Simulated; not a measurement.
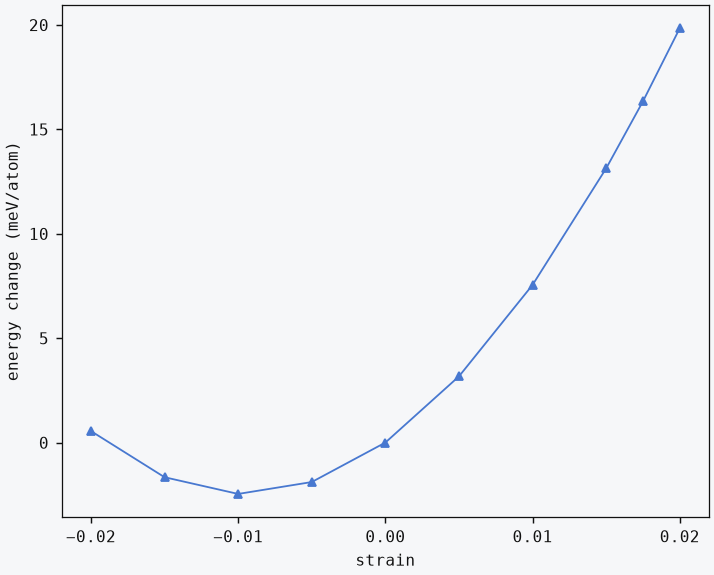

The figure shows the energy change against strain for Sc₂CCl₂, space group P-3m1 (No. 164).

The given structure:
```yaml
crystal:
  lattice:
    - [3.44393, 0.00000, 0.00000]
    - [-1.72196, 2.98253, 0.00000]
    - [0.00000, 0.00000, 10.07122]
  atoms:
    - { symbol: Sc, position: [0.66667, 0.33333, 0.62214] }
    - { symbol: Sc, position: [0.33333, 0.66667, 0.37786] }
    - { symbol: C, position: [0.00000, 0.00000, 0.50000] }
    - { symbol: Cl, position: [0.66667, 0.33333, 0.21250] }
    - { symbol: Cl, position: [0.33333, 0.66667, 0.78750] }
```

Computed with an electronic-structure code: homogeneous strain of a crystal along one Voigt pattern with engineering shear, fractional coordinates fixed, by plane-wave density functional theory with PAW datasets, free energies less that of the undisturbed cell, pressure positive in compression; scalar-relativistic. Level: PBE with D3(BJ), no spin polarisation.

- wave cutoff: 420 eV
- k mesh: 9×9×4
- occupations: Gaussian
- smearing width: 0.05 eV
- k shift: (0, 0, 0) (mesh steps)
- start: as given
- strain pattern: (1, 1, 0, 0, 0, 0) (xx yy zz yz xz xy with engineering shear)

From this curve and the settings, what does the calculation give for the tensile stress summed over the strain pattern, pressure and gap on the k mesh at the same points?

The tensile stress summed over the strain pattern rises from −4.6 GPa at strain −0.0200 to 11.0 GPa at 0.0200, and changes sign near −0.0096. The pressure falls from 1.639 GPa at strain −0.0200 to −4.636 GPa at 0.0200, and changes sign near −0.0109. The gap on the k mesh stays open and runs from 0.823 eV at strain −0.0200 to 1.003 eV at 0.0200.

```tsv
strain	tensile stress summed over the strain pattern (GPa)	pressure (GPa)	gap on the k mesh (eV)
-0.0200	-4.6	1.639	0.823
-0.0150	-2.4	0.717	0.849
-0.0100	-0.2	-0.162	0.875
-0.0050	1.9	-1.001	0.899
0.0000	3.9	-1.800	0.922
0.0050	5.8	-2.562	0.944
0.0100	7.7	-3.287	0.964
0.0150	9.4	-3.978	0.984
0.0175	10.2	-4.311	0.994
0.0200	11.0	-4.636	1.003
```

Keep in mind: odd k mesh can miss points on the zone edge; reference crystal is not relaxed.

Run times: 10 of the runs behind this (PBE+D3(BJ) single point; inputs of 5 atoms) took 4.4 to 5.4 s of wall time each (median 5 s), on one thread (processor not recorded). Launch command: `dft run input.yaml --threads 1 --pin off --max-ram 1228MiB --backend cpu --events-out ev --progress --plain --runs-dir out`. The program was a development build.
